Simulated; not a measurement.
# Ga$_{2}$O$_{3}$ (slab): what the fields show

Input

```
crystal:
  lattice:
    - [3.0835130474, 0.0, 0.0]
    - [0.0, 5.877534019, 0.0]
    - [0.0, 0.0, 31.3041720345]
  atoms:
    - { symbol: O, position: [0.5, 0.2718599573, 0.2395846787] }
    - { symbol: O, position: [0.5, 0.7218871039, 0.2435324298] }
    - { symbol: Ga, position: [0.0, 0.5143917999, 0.245460376] }
    - { symbol: Ga, position: [0.5, 0.9994400347, 0.2719723956] }
    - { symbol: O, position: [0.0, 0.007711967, 0.305189298] }
    - { symbol: O, position: [0.0, 0.4903534089, 0.3082665227] }
    - { symbol: Ga, position: [0.5, 0.4986253411, 0.3414834251] }
    - { symbol: Ga, position: [0.0, 0.9836735759, 0.3679954447] }
    - { symbol: O, position: [0.5, 0.776178272, 0.3699233909] }
    - { symbol: O, position: [0.5, 0.2262054185, 0.3738711419] }
    - { symbol: O, position: [0.0, 0.0208926453, 0.4328567684] }
    - { symbol: O, position: [0.0, 0.4709197918, 0.4368045194] }
    - { symbol: Ga, position: [0.5, 0.2634244879, 0.4387324657] }
    - { symbol: Ga, position: [0.0, 0.7484727227, 0.4652444852] }
    - { symbol: O, position: [0.5, 0.7567446549, 0.4984613877] }
    - { symbol: O, position: [0.5, 0.2393860968, 0.5015386123] }
    - { symbol: Ga, position: [0.0, 0.2476580291, 0.5347555148] }
    - { symbol: Ga, position: [0.5, 0.7327062639, 0.5612675343] }
    - { symbol: O, position: [0.0, 0.5252109599, 0.5631954806] }
    - { symbol: O, position: [0.0, 0.9752381065, 0.5671432316] }
    - { symbol: O, position: [0.5, 0.7699253332, 0.6261288581] }
    - { symbol: O, position: [0.5, 0.2199524797, 0.6300766091] }
    - { symbol: Ga, position: [0.0, 0.0124571758, 0.6320045553] }
    - { symbol: Ga, position: [0.5, 0.4975054106, 0.6585165749] }
    - { symbol: O, position: [0.0, 0.5057773429, 0.6917334773] }
    - { symbol: O, position: [0.0, 0.9884187847, 0.694810702] }
    - { symbol: Ga, position: [0.5, 0.996690717, 0.7280276044] }
    - { symbol: Ga, position: [0.0, 0.4817389518, 0.754539624] }
    - { symbol: O, position: [0.5, 0.2742436479, 0.7564675702] }
    - { symbol: O, position: [0.5, 0.7242707944, 0.7604153213] }
basis:
  ecutwfc: 420
kpoints:
  mp_grid: { grid: [9, 5, 1] }
hamiltonian:
  xc: pbe
scf:
  occupations: { method: gaussian, width: 0.05 }
output:
  forces: true
  eigenvalues: true
  write_density: true
  write_potential: true
  elf: true
  volumetric_format: npy
relax:
  adjacent_minimum: "off"
  f_tol: 0.02
  max_steps: 60
efield:
  axis: 3
  dipole_correction: true
```

Command:

```sh
dft run input.yaml --threads 4 --pin off --max-ram 10240MiB --backend cpu --events-out ev --progress --plain --runs-dir out
```

The fields are those of the relaxed geometry.

These are results of DFT PBE, scalar-relativistic, plane waves, PAW, not measurements.

Core electrons are frozen (PAW), and the valence fields are smoothed inside the atomic spheres.

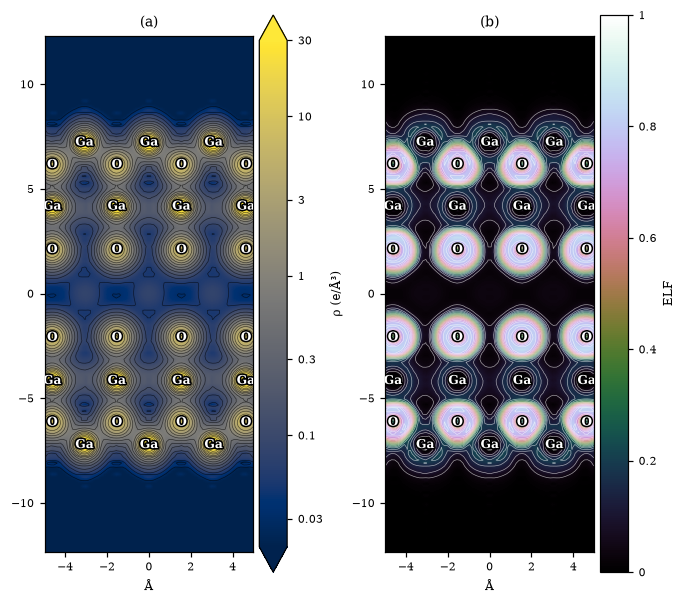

Figure 1. (a) valence electron density; (b) electron localisation function on the (010) plane of the calculation cell, a cut from vacuum to vacuum.

Question: What does the map show?

Answer: The section cuts through Ga and O sites.
Ga–O (1.88 Å): ρ at the midpoint is about 0.77 e/Å³; the ELF peaks at about 0.80 in the valence shell of O, 0.6 Å from its nucleus, and is about 0.35 at the midpoint.

Ga–O (1.99 Å): ρ is about 0.61 e/Å³ halfway; the ELF peaks at about 0.85 in the valence shell of O, 0.6 Å from its nucleus, and is about 0.30 at the midpoint.

Ga–O (2.08 Å): ρ is about 0.48 e/Å³ halfway; the ELF peaks at about 0.85 in the valence shell of O, 0.6 Å from its nucleus, and is about 0.30 at the midpoint; no shared electron pair shows on this line.
The density dies away to nearly zero in the vacuum.

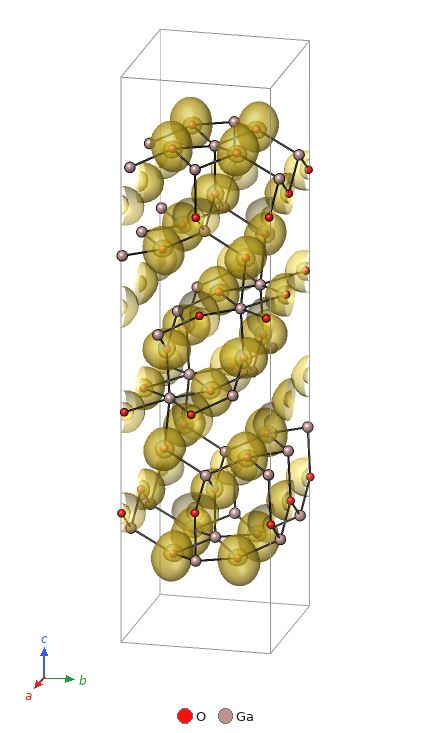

Figure 2. Isosurface of the electron localisation function at 0.7 (yellow), seen at an oblique angle. Only the valence region is drawn (cores and ρ < 0.01 e/Å³ removed). Sticks mark near contacts.

Question: Describe the localisation domains.

Answer: The surface consists of 18 regions wrapped around O (the valence shell of each), counted in one cell of 30 atoms. Counts are for one cell; the picture repeats the cell along the surface.


Ga–O (1.85 Å): the ELF peaks at about 0.80 in the valence shell of O, 0.6 Å from its nucleus, and is about 0.40 at the midpoint. Ga–O (1.89 Å): the ELF peaks at about 0.80 in the valence shell of O, 0.6 Å from its nucleus, and is about 0.40 at the midpoint.

Question: Does the calculation give a band gap?

Answer: It is gapped, with a Kohn–Sham gap of 2.0 eV at the computed k-points, an upper bound to the gap of this method.

Timing: a run of the PBE relaxation behind this (30 atoms in its input) took 4.5 min of wall time on 4 threads of AMD EPYC 7R43 (Zen 3), with a peak memory of 2.6 GiB. The host was shared, and the program was a development build.
